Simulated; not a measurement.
System: WS₂, space group P6_3/mmc (No. 194).

Starting cell:
```yaml
crystal:
  lattice:
    - [3.15421, 0.00000, 0.00000]
    - [-1.57710, 2.73162, 0.00000]
    - [0.00000, 0.00000, 12.13990]
  atoms:
    - { symbol: W, position: [0.33333, 0.66667, 0.25000] }
    - { symbol: W, position: [0.66667, 0.33333, 0.75000] }
    - { symbol: S, position: [0.33333, 0.66667, 0.62029] }
    - { symbol: S, position: [0.66667, 0.33333, 0.12029] }
    - { symbol: S, position: [0.33333, 0.66667, 0.87971] }
    - { symbol: S, position: [0.66667, 0.33333, 0.37971] }
```

Computed with an electronic-structure code: one atom of a crystal moved along a line, all else fixed, by plane-wave density functional theory with PAW datasets, free energies less that of the undisturbed cell; scalar-relativistic. Level: PBE with D3(BJ), no spin polarisation.

wave cutoff 420 eV; k mesh 12×12×4; occupations Gaussian; smearing width 0.05 eV; k shift (0, 0, 0) (mesh steps); start relaxed; moved atom 3; direction (0, 0, 1) (Cartesian unit vector).

What does the calculation give for the energy change and force along the direction (sum over moved atoms) against displacement? The displacement takes the values −0.3, −0.1, 0.0, 0.2 Å.

The energy rises on both sides of the starting structure, which is therefore the lowest of these points. The energy change is 0.6645 eV/cell at displacement −0.3 Å and 0.4240 eV/cell at 0.2 Å; the lowest computed point is at displacement 0.0 Å (0.0000 eV/cell), and no other minimum shows. The force along the direction (sum over moved atoms) falls from 3.90 eV/Å at displacement −0.3 Å to −4.50 eV/Å at 0.2 Å, and changes sign near 0.0 Å.

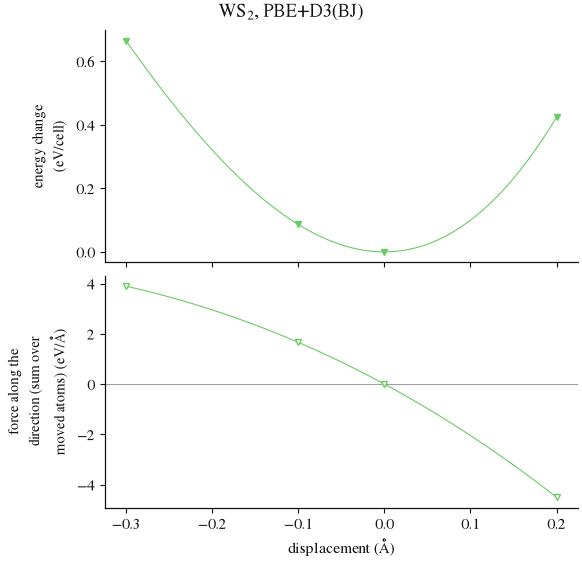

Time and hardware: 4 of the runs behind this (PBE+D3(BJ) single point; inputs of 6 atoms) took 11 to 24 s of wall time each, on one thread of Intel Xeon Platinum 8259CL (Skylake/Cascade Lake). Launch command: `dft run input.yaml --threads 1 --pin off --max-ram 2560MiB --backend cpu --events-out ev --progress --plain --runs-dir out`. The hosts were shared with other jobs. The program was a development build.
